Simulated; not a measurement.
Here is a crystal structure:

```yaml
crystal:
  lattice:
    - [3.72036, 0.00000, 0.00000]
    - [-1.86018, 3.22193, 0.00000]
    - [0.00000, 0.00000, 5.03880]
  atoms:
    - { symbol: Pt, position: [0.00000, 0.00000, 0.00000] }
    - { symbol: S, position: [0.33333, 0.66667, 0.25000] }
    - { symbol: S, position: [0.66667, 0.33333, 0.75000] }
```

Q: What does this file describe?

A: The formula is PtS2. Its lattice is primitive hexagonal, its space group P-3m1 (No. 164). Among the common structure types it is cadmium iodide (CdI₂, 1T) type. The cell comprises 1 formula unit: 1 Pt, 2 S. Pt bonds to six S in a distorted octahedral arrangement at 2.49 Å. Each S atom is coordinated by three Pt in a trigonal pyramidal arrangement at 2.49 Å. The contacts within bonding distance build PtS2 layers parallel to (001).

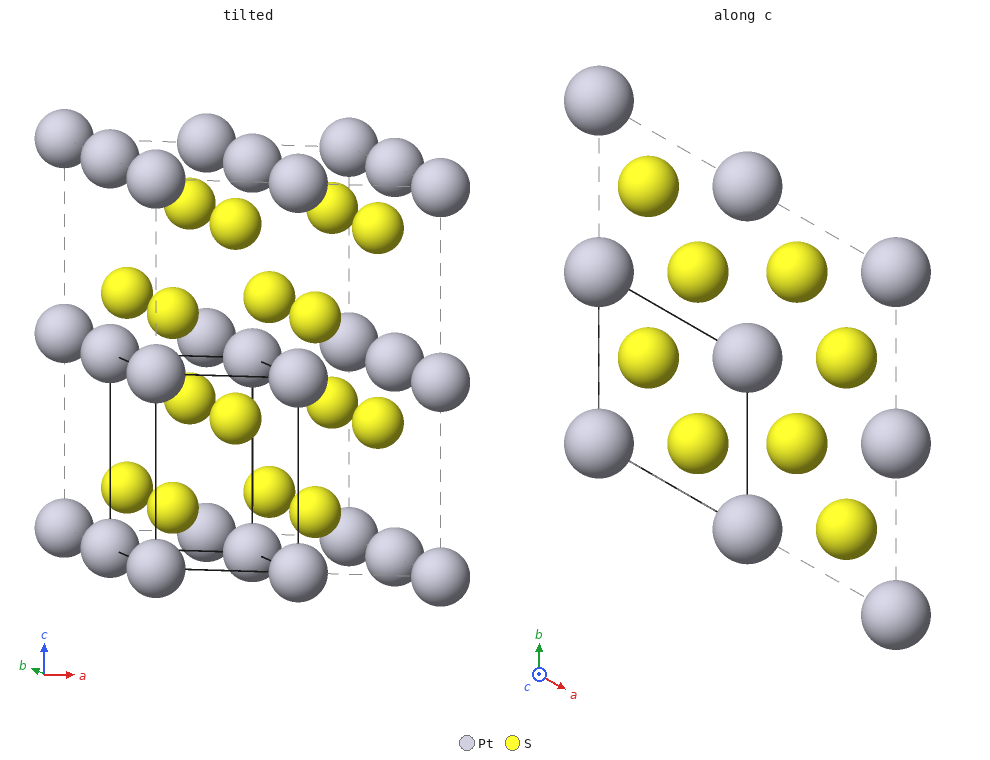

Crystal structure, spheres-only style, seen slightly off an axis and along the c axis. Shown are 2×2×2 repeats of the conventional unit cell, one of them outlined in solid lines.

The structure comes from a structure as deposited in the Crystallography Open Database. The cell was then strained or its atoms displaced on purpose. It was run through an electronic-structure code as a DFT input.

At this level of theory the cell isn't at rest (stretched, at -17 GPa and forces up to 1.5 eV/Å), so its distances can differ from those at equilibrium, the more so the softer the solid.

The LDA single point behind this (3 atoms in its input) took 8 s of wall time on one thread (processor not recorded). The program was a development build.
